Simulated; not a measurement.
## MoTe2: a changed input and its effect

System: MoTe2 (P6₃/mmc, 6 atoms in the cell).
Method of run 1: DFT PBE, scalar-relativistic, plane waves, PAW, no spin polarisation.

The structure comes from a database or a generator, so it may or may not be a known phase. Text and figures count atoms from 1; the logs count them from 0 in places.

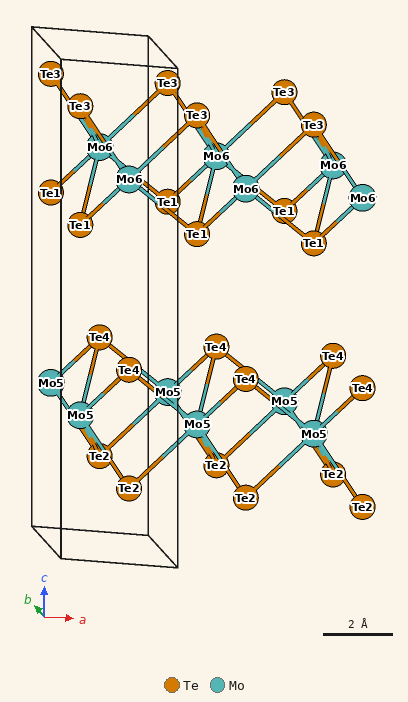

Fig. 1: The structure as given in the input (ball-and-stick view of the cell of the calculation, repeated 3 × 2 × 1, seen slightly off an axis; atoms are numbered from 1 in the order of the input). Near neighbours in the crystal (not all of them lie inside the picture): Te has 3 Mo at 2.74 Å; Mo has 6 Te at 2.74 Å.

### Input file, run 1
```yaml
crystal:
  lattice:
    - [3.5569773737, 0.0, 0.0]
    - [-1.7784886868, 3.0804327663, 0.0]
    - [0.0, 0.0, 15.2117621431]
  atoms:
    - { symbol: Te, position: [0.3333333333, 0.6666666667, 0.6311544443] }
    - { symbol: Te, position: [0.6666666667, 0.3333333333, 0.1311544443] }
    - { symbol: Te, position: [0.3333333333, 0.6666666667, 0.8688455557] }
    - { symbol: Te, position: [0.6666666667, 0.3333333333, 0.3688455557] }
    - { symbol: Mo, position: [0.3333333333, 0.6666666667, 0.25] }
    - { symbol: Mo, position: [0.6666666667, 0.3333333333, 0.75] }
basis:
  ecutwfc: 420
kpoints:
  mp_grid: { grid: [12, 12, 2] }
hamiltonian:
  xc: pbe
scf:
  occupations: { method: fixed }
output:
  forces: true
  stress: true
  eigenvalues: true
relax:
  adjacent_minimum: "off"
  f_tol: 0.001
  max_steps: 60
  cell: { stress_tol: 0.01 }
```

Command:
```bash
dft run input.yaml --threads 1 --pin off --max-ram 2560MiB --backend cpu --events-out ev --progress --plain --runs-dir out
```

Hardware: 1 thread of Arm Neoverse V1, 24 GiB of memory available, shared host.

### Output, shortened to warnings, some set-up lines, iterations and results (run 1)
```
Basis set: ecut = 420 eV, 3201 PW (Γ), exchange–correlation on 48×48×216 points (8 copies of the dense FFT grid, shifted against one another)
Symmetry: 24 space group operations
k-points: 38 of 288
Initial density: superposition of atomic densities (neutral atoms: chi_scale 0, normalization atom), corrected by the library's trained network
[...]
SCF iter   1: F=—  HF=-37833.472301 eV  |F-HF|=—  |Δ(HF+E_count)|=         —  Δρ=4.32e-3  dr2=1.78e-2  ethr=1.77e-3  ⟨swp⟩=5.0  Hψ=6667  notcnv=0  defer=263
SCF iter   2: F=—  HF=-37833.479560 eV  |F-HF|=—  |Δ(HF+E_count)|=   7.26e-3  Δρ=2.50e-3  dr2=5.12e-3  ethr=1.94e-5  ⟨swp⟩=2.1  Hψ=3219  notcnv=0  defer=303
SCF iter   3: F=—  HF=-37833.482455 eV  |F-HF|=—  |Δ(HF+E_count)|=   2.89e-3  Δρ=1.20e-3  dr2=2.80e-3  ethr=5.57e-6  ⟨swp⟩=2.0  Hψ=2643  notcnv=0  defer=302
SCF iter   4: F=—  HF=-37833.482988 eV  |F-HF|=—  |Δ(HF+E_count)|=   5.33e-4  Δρ=1.44e-4  dr2=5.17e-5  ethr=3.04e-6  ⟨swp⟩=2.0  Hψ=2624  notcnv=0  defer=302
SCF iter   5: F=—  HF=-37833.483012 eV  |F-HF|=—  |Δ(HF+E_count)|=   2.31e-5  Δρ=5.42e-5  dr2=1.10e-5  ethr=5.62e-8  ⟨swp⟩=2.0  Hψ=2671  notcnv=0  defer=229
[... 41 lines ...]
SCF iter   5: F=—  HF=-37833.483208 eV  |F-HF|=—  |Δ(HF+E_count)|=   1.10e-7  Δρ=3.06e-7  dr2=6.51e-10  ethr=1.20e-12  ⟨swp⟩=2.3  Hψ=2728  notcnv=0  defer=296
SCF iter   6: F=—  HF=-37833.483208 eV  |F-HF|=—  |Δ(HF+E_count)|=  2.04e-10  Δρ=8.19e-8  dr2=2.17e-11  ethr=1.00e-12  ⟨swp⟩=2.0  Hψ=2539  notcnv=0  defer=296
SCF iter   7: F=-37833.483208 eV  HF=-37833.483208 eV  |F-HF|=7.28e-12  |Δ(HF+E_count)|=  4.37e-11  Δρ=2.96e-8  dr2=1.20e-12  ethr=1.00e-12  ⟨swp⟩=13.2  Hψ=12420  notcnv=0
SCF 6 converged in 7 iterations: F = -37833.483208 eV  dr2 = 1.20e-12
relax step   6: F+E_penalty+E_count = -37833.48320813 eV  Δ(F+E_penalty+E_count) = -2.545e-4 eV  max|allowed force component| = 3.324e-4 eV/Å  Δτ_max = 0.0000 Å  P = -0.005 …
basis re-selected at this cell: Δ(F+E_penalty+E_count) = -2.545e-4 eV, ΔP = -0.001 GPa vs the last step (what re-selecting the basis moved, of the pressure what is left beyond the Pulay correction that the steps carried, after the strain that the cell walked since its last selection, with what the …
SCF converged after 7 iterations
Free energy (F): -37833.483208 eV
Harris-Foulkes:  -37833.483208 eV  (|F-HF|=7.28e-12)
Internal energy: -37833.483208 eV  (E = F + TS)
E sigma→0 (E₀):  -37833.483208 eV
Fermi energy:    10.482362 eV
--- Per-component energies (eV) ---
  E_band       = -1312.456737
  E_kinetic    = 1605.451423
  E_local      = -9274.717611  (includes V_loc(G=0)·N_el)
  E_nonlocal   = -952.870151
  E_hartree    = 4997.247930
  E_xc         = -864.031565
  E_vxc        = -874.519681  (∫ρ·V_xc dr)
  E_paw        = -25053.800765  (= ΣΔE_a)
  E_vpaw       = -1810.295928  (= ΣTr[D̂ρ^β])
  E_aug_tail   = -0.000662  (compensation charges beyond the density's cutoff)
  E_ewald      = -8290.761806
  E_smearing   = -0.000000  (= −TS)
  E_closure    = -0.000000  (closes the sum)
  Σ components = -37833.483208   (vs F -37833.483208, Δ=0.00e0)
--- Forces (eV/Å), atoms counted from 1 ---
  atom   1  Te     0.00000000     0.00000000     0.00033239
  atom   2  Te    -0.00000000    -0.00000000     0.00033239
  atom   3  Te     0.00000000     0.00000000    -0.00033239
  atom   4  Te    -0.00000000    -0.00000000    -0.00033239
  atom   5  Mo    -0.00000000     0.00000000     0.00000000
  atom   6  Mo     0.00000000    -0.00000000     0.00000000
  max |Σ_I F_I| component: 1.04e-17 eV/Å
--- Stress (GPa, compression-positive) ---
       -0.006705       0.000000       0.000000
       -0.000000      -0.006705       0.000000
        0.000000       0.000000      -0.002930
  P = ⅓ Tr σ = -0.0054 GPa (-0.054 kbar)
--- Relaxed structure (5 steps of the walk, 5 accepted, 1 SCFs on fresh bases) ---
  F+E_penalty+E_count = -37833.48320813 eV   max|allowed force component| = 3.324e-4 eV/Å   (the final SCF, on the basis selected at the relaxed cell)
  cell:  # Å, volume = 168.1022 Å³
    - [3.556782189704075, -2.8865925798571113e-11, 0.0]
    - [-1.7783910948270387, 3.080263732026204, 0.0]
    - [0.0, 0.0, 15.343638315288898]
  atoms:
    - { symbol: Te, position: [0.3333333333333333, 0.6666666666666665, 0.632160289715414] }
[...]
```

The input of run 2 differs as follows (lines with − go, lines with + come):
```diff
-  occupations: { method: fixed }
+  occupations: { method: gaussian, width: 0.02 }
-  f_tol: 0.001
-  max_steps: 60
-  cell: { stress_tol: 0.01 }
+  f_tol: 0.01
+  max_steps: 80
+  cell: { stress_tol: 0.05 }
```

What does this change do to the results?

The total energy of run 2 is 0.03 meV per atom higher, which measures the change of settings and not a stability. The volume per atom goes from 28.02 to 27.78 Å³. The SCF takes 13 iterations over all geometry steps against 39. On the same kind of shared host run 2 took about 0.35 times as long.

### Output, shortened to warnings, some set-up lines, iterations and results (run 2)
```
Basis set: ecut = 420 eV, 3201 PW (Γ), exchange–correlation on 48×48×216 points (8 copies of the dense FFT grid, shifted against one another)
Symmetry: 24 space group operations
k-points: 38 of 288
Initial density: superposition of atomic densities (neutral atoms: chi_scale 0, normalization atom), corrected by the library's trained network
[...]
SCF iter   1: F=—  HF=-37833.472340 eV  |F-HF|=—  |Δ(HF+E_count)|=         —  Δρ=4.32e-3  dr2=1.78e-2  ethr=1.77e-3  ⟨swp⟩=7.8  Hψ=8286  notcnv=0
SCF iter   2: F=—  HF=-37833.479559 eV  |F-HF|=—  |Δ(HF+E_count)|=   7.22e-3  Δρ=2.50e-3  dr2=5.12e-3  ethr=1.94e-5  ⟨swp⟩=2.3  Hψ=3422  notcnv=0  defer=112
SCF iter   3: F=—  HF=-37833.482454 eV  |F-HF|=—  |Δ(HF+E_count)|=   2.90e-3  Δρ=1.19e-3  dr2=2.79e-3  ethr=5.56e-6  ⟨swp⟩=2.0  Hψ=2805  notcnv=0  defer=112
SCF iter   4: F=—  HF=-37833.482990 eV  |F-HF|=—  |Δ(HF+E_count)|=   5.35e-4  Δρ=1.45e-4  dr2=5.24e-5  ethr=3.03e-6  ⟨swp⟩=2.0  Hψ=2681  notcnv=0  defer=112
SCF iter   5: F=—  HF=-37833.483011 eV  |F-HF|=—  |Δ(HF+E_count)|=   2.16e-5  Δρ=5.51e-5  dr2=1.14e-5  ethr=5.70e-8  ⟨swp⟩=2.0  Hψ=2671  notcnv=0  defer=112
[... 7 lines ...]
SCF iter   4: F=—  HF=-37833.483018 eV  |F-HF|=—  |Δ(HF+E_count)|=   2.70e-8  Δρ=6.55e-7  dr2=1.32e-9  ethr=1.45e-11  ⟨swp⟩=2.0  Hψ=2809  notcnv=0
SCF iter   5: F=—  HF=-37833.483018 eV  |F-HF|=—  |Δ(HF+E_count)|=   2.02e-9  Δρ=2.51e-7  dr2=1.58e-10  ethr=1.43e-12  ⟨swp⟩=2.1  Hψ=2818  notcnv=0
SCF iter   6: F=-37833.483018 eV  HF=-37833.483018 eV  |F-HF|=7.28e-12  |Δ(HF+E_count)|=  4.37e-11  Δρ=6.36e-8  dr2=1.10e-11  ethr=1.00e-12  ⟨swp⟩=5.2  Hψ=6886  notcnv=0
SCF 2 converged in 6 iterations: F = -37833.483018 eV  dr2 = 1.10e-11
relax step   2: F+E_penalty+E_count = -37833.48301777 eV  Δ(F+E_penalty+E_count) = -6.243e-8 eV  max|allowed force component| = 4.270e-4 eV/Å  Δτ_max = 0.0000 Å  P = +0.018 …
basis re-selected at this cell: Δ(F+E_penalty+E_count) = -6.243e-8 eV, ΔP = +0.000 GPa vs the last step (what re-selecting the basis moved, of the pressure what is left beyond the Pulay correction that the steps carried, after the strain that the cell walked since its last selection, with what the …
SCF converged after 6 iterations
Free energy (F): -37833.483018 eV
Harris-Foulkes:  -37833.483018 eV  (|F-HF|=7.28e-12)
Internal energy: -37833.483018 eV  (E = F + TS)
E sigma→0 (E₀):  -37833.483018 eV
Fermi energy:    11.116937 eV
--- Per-component energies (eV) ---
  E_band       = -1300.529689
  E_kinetic    = 1605.491479
  E_local      = -9084.045376  (includes V_loc(G=0)·N_el)
  E_nonlocal   = -952.868882
  E_hartree    = 4907.875987
  E_xc         = -864.062988
  E_vxc        = -874.567472  (∫ρ·V_xc dr)
  E_paw        = -25053.798423  (= ΣΔE_a)
  E_vpaw       = -1810.290539  (= ΣTr[D̂ρ^β])
  E_aug_tail   = -0.000646  (compensation charges beyond the density's cutoff)
  E_ewald      = -8392.074170
  E_smearing   = -0.000000  (= −TS)
  E_closure    = 0.000000  (closes the sum)
  Σ components = -37833.483018   (vs F -37833.483018, Δ=0.00e0)
--- Forces (eV/Å), atoms counted from 1 ---
  atom   1  Te     0.00000000    -0.00000000    -0.00042701
  atom   2  Te    -0.00000000     0.00000000    -0.00042701
  atom   3  Te     0.00000000    -0.00000000     0.00042701
  atom   4  Te    -0.00000000     0.00000000     0.00042701
  atom   5  Mo     0.00000000    -0.00000000     0.00000000
  atom   6  Mo    -0.00000000     0.00000000     0.00000000
  max |Σ_I F_I| component: 1.04e-17 eV/Å
--- Stress (GPa, compression-positive) ---
        0.003247      -0.000000       0.000000
       -0.000000       0.003247       0.000000
        0.000000       0.000000       0.047474
  P = ⅓ Tr σ = 0.0180 GPa (0.180 kbar)
--- Relaxed structure (1 steps of the walk, 1 accepted, 1 SCFs on fresh bases) ---
  F+E_penalty+E_count = -37833.48301777 eV   max|allowed force component| = 4.270e-4 eV/Å   (the final SCF, on the basis selected at the relaxed cell)
  cell:  # Å, volume = 166.6757 Å³
    - [3.5569773736938486, -2.8867509900850306e-11, 0.0]
    - [-1.7784886868219243, 3.080432766319761, 0.0]
    - [0.0, 0.0, 15.2117621431]
  atoms:
    - { symbol: Te, position: [0.3333333333333333, 0.6666666666666665, 0.6311544443000001] }
[...]
```

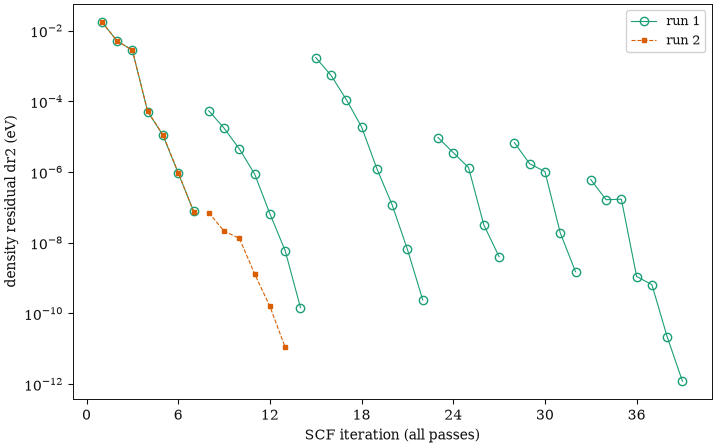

Fig. 2: Convergence of the two runs: density residual dr2 against the SCF iteration. A break in a curve parts two SCF passes. Run 1 takes 39 iterations in all, and run 2 takes 13.

### The two runs side by side

```csv
quantity,run 1,run 2
outcome,converged,converged
free energy per atom (eV),−6305.5805,−6305.5805
gap on the mesh (eV),1.02,1.00
pressure (GPa),−0.01,0.02
volume per atom (Å³),28.02,27.78
largest force (eV/Å),0.000,0.000
SCF iterations,39,13
irreducible k-points,38,38
wall time (shared host),1.9 min,40 s
```
